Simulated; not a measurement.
System: CuCl, space group R3m (No. 160), 2 atoms in the primitive cell; a = 3.811 Å, c = 9.163 Å (hexagonal axes). Run without spin-orbit coupling: PBE, all-electron LAPW, 10×10×10 k mesh, Fermi-Dirac smearing of 0.03 eV. Run with it: PBE, all-electron LAPW, 10×10×10 k mesh, Fermi-Dirac smearing of 0.03 eV. Neither carries moments.

Without spin-orbit coupling the direct gap is 0.58 eV at Γ.

What does spin-orbit coupling change near the gap?

Answer. Without it a twofold level lies 0.072 eV above a single one. The coupling mixes them into three pairs, the lower two 0.081 and 0.130 eV under the top one. The vertical gap goes from 0.58 to 0.53 eV at Γ. The smallest gap over all k points computed narrows from 0.58 eV (valence top at Γ, conduction bottom at Γ) to 0.53 eV.

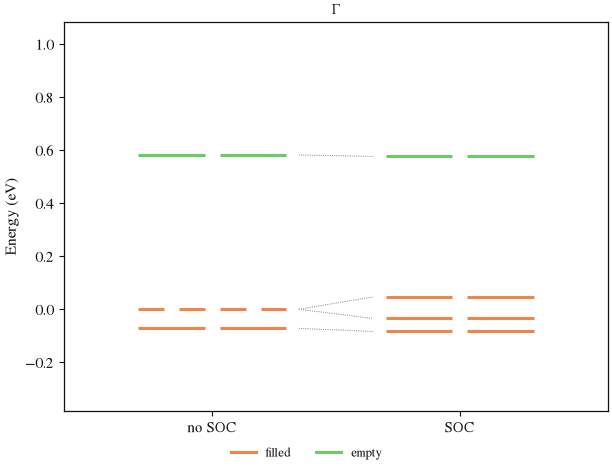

Levels at Γ, each bar one state with spin counted. Zero is the valence top without spin-orbit coupling, and the two sets are aligned on the mean of the six top valence states at Γ.

LDA, GGA and most meta-GGA functionals understate gaps. The usual form of CuCl is zincblende.

Cost: of two timed runs behind this (inputs of 2 atoms), the shorter took 31 s of wall time and the longer 2.4 min, on one thread (processor not recorded). The program was a development build.
